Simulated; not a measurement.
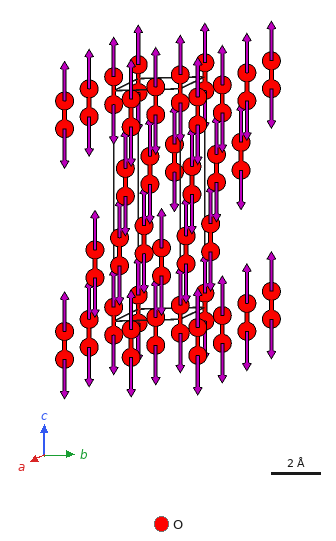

A relaxation of a crystal of O (set up in R-3m). The starting structure is drawn; purple arrows show the displacements (the part carried along by the change of the cell is left out), magnified 100 times.

The picture is a ball-and-stick view of the conventional cell (3 times the calculation's cell), repeated 3 × 2 × 1 with one cell outlined, seen slightly off an axis. Lengths and directions refer to the drawn axes.

Case: relaxed at 15 GPa.

Level of theory: DFT r2SCAN, scalar-relativistic, plane waves, PAW.

The input:
```yaml
crystal:
  lattice:
    - [1.3916738154, 0.803483252, 3.236819501]
    - [-1.3916738154, 0.803483252, 3.236819501]
    - [0.0, -1.6069665039, 3.236819501]
  atoms:
    - { symbol: O, position: [0.0603131669, 0.0603131669, 0.0603131669], spin: 0.63 }
    - { symbol: O, position: [0.9396868331, 0.9396868331, 0.9396868331], spin: 0.63 }
basis:
  ecutwfc: 500
kpoints:
  mp_grid: { grid: [12, 12, 12] }
hamiltonian:
  xc: r2scan
scf:
  occupations: { method: gaussian, width: 0.02 }
output:
  forces: true
  stress: true
  eigenvalues: true
  populations: true
magnetization:
  spin_polarized: true
relax:
  adjacent_minimum: "off"
  f_tol: 0.008
  max_steps: 50
  cell: { stress_tol: 0.08, p_target: 15.0 }
```

Command:
```bash
dft run input.yaml --threads 1 --pin off --max-ram 2560MiB --backend cpu --events-out ev --progress --plain --runs-dir out
```

### What happened in the run?

The largest moves relative to the cell, 0.017 Å, are those of O1 and O2. O2 goes along −c. The volume changes by −3.9 %, with a = b 2.783 → 2.734 Å (−1.8 %), c 9.710 → 9.667 Å (−0.4 %). Among the contacts that change: O1–O2 1.171 → 1.200 Å. The space group stays R-3m (No. 166). After 4 accepted moves (5 points after the start) the energy has risen by 33.8 meV per cell of the calculation. With the target pressure of 15 GPa, the enthalpy E + pV changes by −46.3 meV per cell of the calculation. Largest force component: 2.7 eV/Å at the start, 0.0035 eV/Å at the end. The pressure goes from 19.47 to 15.00 GPa. At 1 point the geometry stayed and the basis and grid were re-selected for the new cell (energy shift of 0.8 meV per cell of the calculation at most each time).

Time and hardware: the run behind this (2 atoms in its input) took 2.3 min (wall time) on one thread of Arm Neoverse N1, with a peak memory of 0.46 GiB. The host was shared with other jobs. The program was a development build.
